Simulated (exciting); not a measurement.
## Energy of TlI along an even scaling of the cell

System: TlI (Pm-3m, 2 atoms in the cell).
Method: Kohn-Sham DFT of a periodic cell, PBE, all-electron LAPW+lo, shipped species files, no spin polarisation (exciting sodium).

The 7 runs differ only in the geometry, by an even scaling of the cell at fixed fractional positions. The structure derives from an entry of the Crystallography Open Database.

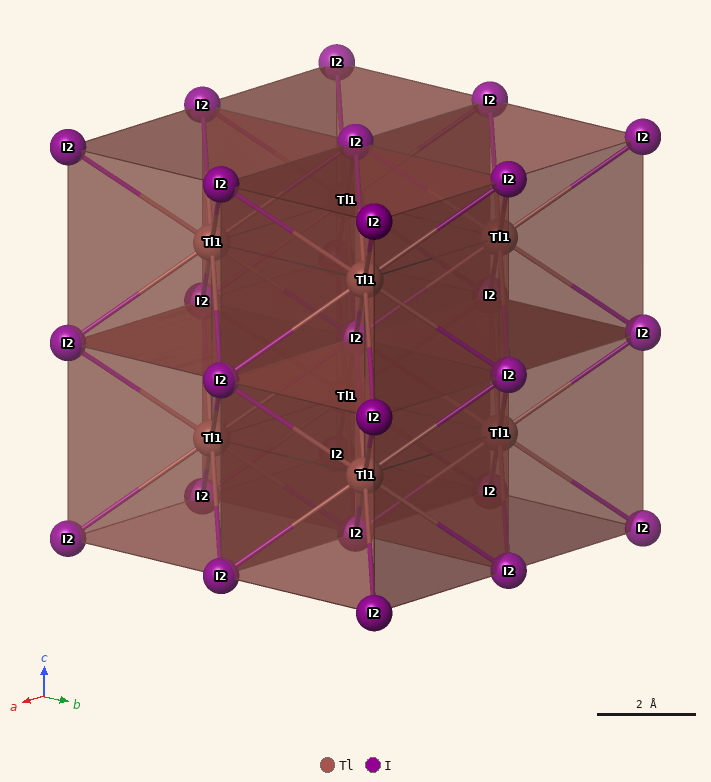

Figure 1. The structure of run 4 (polyhedral view of the cell of the calculation, seen at an oblique angle; polyhedra are completed across the faces of the cell; atoms are numbered from 1 in the order of the input).

## Input of run 4
```
<input>
  <title>TlI</title>
  <structure speciespath="./" tshift="false">
    <crystal scale="1">
      <basevect>7.933070271179 0.000000000000 0.000000000000</basevect>
      <basevect>0.000000000000 7.933070271179 0.000000000000</basevect>
      <basevect>0.000000000000 0.000000000000 7.933070271179</basevect>
    </crystal>
    <species speciesfile="Tl.xml" rmt="2.3">
      <atom coord="0.000000000000 0.000000000000 0.000000000000"/>
    </species>
    <species speciesfile="I.xml" rmt="2.3">
      <atom coord="0.500000000000 0.500000000000 0.500000000000"/>
    </species>
  </structure>
  <groundstate do="fromscratch" ngridk="6 6 6" rgkmax="9" gmaxvr="14" lmaxapw="10" lmaxmat="10" lmaxvr="8" xctype="GGA_PBE" stype="Fermi Dirac" swidth="0.00183747" nempty="10" ValenceRelativity="iora*" epsengy="1e-05" epspot="1e-05" maxscl="60" tforce="true" outputlevel="normal"/>
</input>
```

Command:
```bash
OMP_NUM_THREADS=1 exciting_smp
```

Run 5 has the same physical settings and fractional positions; its lattice vectors (Å) are:
```
   4.225802    0.000000    0.000000
   0.000000    4.225802    0.000000
   0.000000    0.000000    4.225802
```

## Results, with one run withheld

```tsv
run	volume per atom (Å³)	free energy per atom, from the lowest run given (meV)	gap on the mesh (eV)
1	34.772	35.08	1.39
2	35.511	23.02	1.47
3	36.251	14.21	1.55
4	36.991	7.80	1.62
5	37.731	?	?
6	38.471	0.23	1.75
7	39.211	0.00	1.81
```

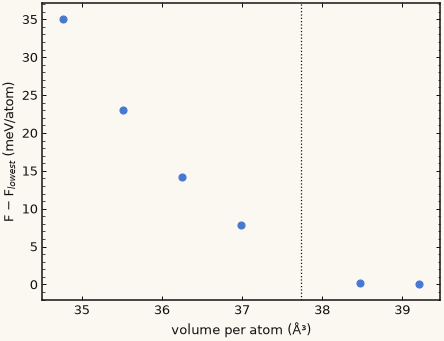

Figure 2. Free energy per atom of the runs given; the dotted line marks run 5.

Fit the runs given and predict run 5.

A cubic polynomial in V^(−2/3) (the Birch–Murnaghan form), fitted to the 6 runs given, misses them by at most 0.30 meV per atom. With x = V^(−2/3) − 0.09036 Å⁻², it reads F = 8.8857 + 5019.4 x + 6.9341e+05 x² − 1.0218e+06 x³ (meV per atom). At run 5 it gives 3.02 meV per atom, and the run itself gives 3.11. The fit has its minimum at 39.125 Å³ per atom, where V d²F/dV² gives 19.3 GPa: the bulk modulus at this level, since symmetry fixes the shape and the positions. The gap on the mesh goes, without turning, from 1.39 eV in run 1 to 1.81 eV in run 7; run 5 has 1.69 eV. These are gaps of this functional on this mesh, which can miss the band edges; they aren't the measured gap.

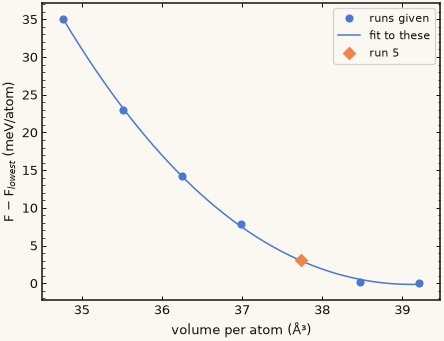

Figure 3. The fit and the withheld run.

## Some lines of the output (run 5)
```
[...]
 Total energy                               :    -27407.68598467
 Fermi energy                               :         0.15131908
 Estimated fundamental gap                  :         0.06217559
 Absolute change in total energy   (target) :  0.607015E-03  ( 0.100000E-04)
 Total energy                               :    -27407.68594610
 Fermi energy                               :         0.15131913
 Estimated fundamental gap                  :         0.06217552
 Absolute change in total energy   (target) :  0.385673E-04  ( 0.100000E-04)
 Total energy                               :    -27407.68595054
 Fermi energy                               :         0.15131914
 Absolute change in total energy   (target) :  0.443785E-05  ( 0.100000E-04)
 Total energy                               :    -27407.68595010
 Absolute change in total energy   (target) :  0.440297E-06  ( 0.100000E-04)
 Total energy                               :    -27407.68595028
```

Notes: Spin–orbit coupling is left out, which matters for Tl.

Wall time of the runs with 2 atoms in the input: PBE single point, 2.2 min; PBE equation of state (6 runs), 2 to 2.9 min each. They ran on one thread of Arm Neoverse V2. This isn't a like-for-like benchmark. The hosts were shared, so the times are rough.
